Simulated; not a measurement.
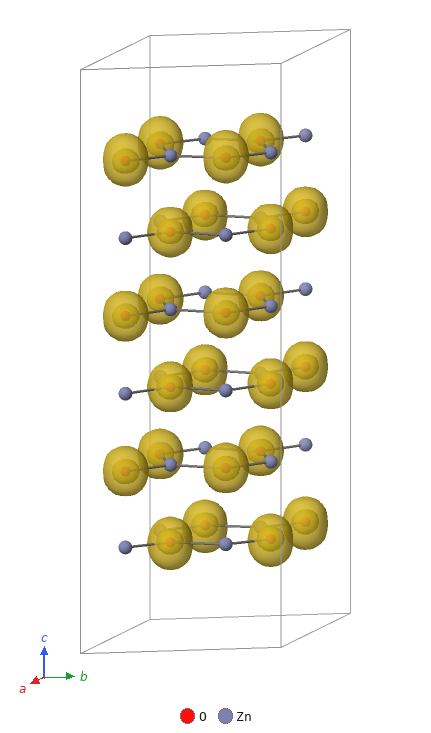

*ZnO (slab). Isosurface of the ELF at 0.75 (yellow), seen slightly off an axis. Only the valence region is drawn (cores and ρ < 0.01 e/Å³ removed). Sticks mark near contacts.*

These are results of DFT PBE, scalar-relativistic, plane waves, PAW, not measurements.

Core electrons are frozen (PAW), and the valence fields are smoothed inside the atomic spheres.

Input

```
crystal:
  lattice:
    - [3.2794753228, 0.0, 0.0]
    - [-1.6397376614, 2.8401089406, 0.0]
    - [0.0, 0.0, 28.872794083]
  atoms:
    - { symbol: O, position: [0.3333333333, 0.6666666667, 0.2597601042] }
    - { symbol: Zn, position: [0.6666666667, 0.3333333333, 0.281925189] }
    - { symbol: O, position: [0.6666666667, 0.3333333333, 0.3514230456] }
    - { symbol: Zn, position: [0.3333333333, 0.6666666667, 0.3735881303] }
    - { symbol: O, position: [0.3333333333, 0.6666666667, 0.4430859869] }
    - { symbol: Zn, position: [0.6666666667, 0.3333333333, 0.4652510717] }
    - { symbol: O, position: [0.6666666667, 0.3333333333, 0.5347489283] }
    - { symbol: Zn, position: [0.3333333333, 0.6666666667, 0.5569140131] }
    - { symbol: O, position: [0.3333333333, 0.6666666667, 0.6264118697] }
    - { symbol: Zn, position: [0.6666666667, 0.3333333333, 0.6485769544] }
    - { symbol: O, position: [0.6666666667, 0.3333333333, 0.718074811] }
    - { symbol: Zn, position: [0.3333333333, 0.6666666667, 0.7402398958] }
basis:
  ecutwfc: 420
kpoints:
  mp_grid: { grid: [9, 9, 1] }
hamiltonian:
  xc: pbe
scf:
  occupations: { method: gaussian, width: 0.05 }
output:
  forces: true
  eigenvalues: true
  write_density: true
  write_potential: true
  elf: true
  volumetric_format: npy
relax:
  adjacent_minimum: "off"
  f_tol: 0.02
  max_steps: 60
efield:
  axis: 3
  dipole_correction: true
  ramp_width: 0.04
```

Command:

```sh
dft run input.yaml --threads 1 --pin off --max-ram 2560MiB --backend cpu --events-out ev --progress --plain --runs-dir out
```

The fields are those of the run's last geometry, not of the input's.

> Where are the electrons localised?

The ELF exceeds this value in six regions wrapped around O (the valence shell of each), counted in one cell of 12 atoms. Counts are for one cell; the picture repeats the cell along the surface.

Values along some short contacts:
Zn–O (1.89 Å): the ELF peaks at about 0.85 in the valence shell of O, 0.6 Å from its nucleus, and is about 0.30 at the midpoint; no shared electron pair shows on this line.

> Does the calculation make it a metal, or give it a gap?

It is gapped, with a Kohn–Sham gap of 1.1 eV on the k-point mesh (the band edges may lie off the mesh, which would make the gap smaller).

Timing: the PBE relaxation behind this (12 atoms in its input) took 8.4 min on one thread of Arm Neoverse V2, with a peak memory of 0.52 GiB. The host was shared, and the program was a development build.
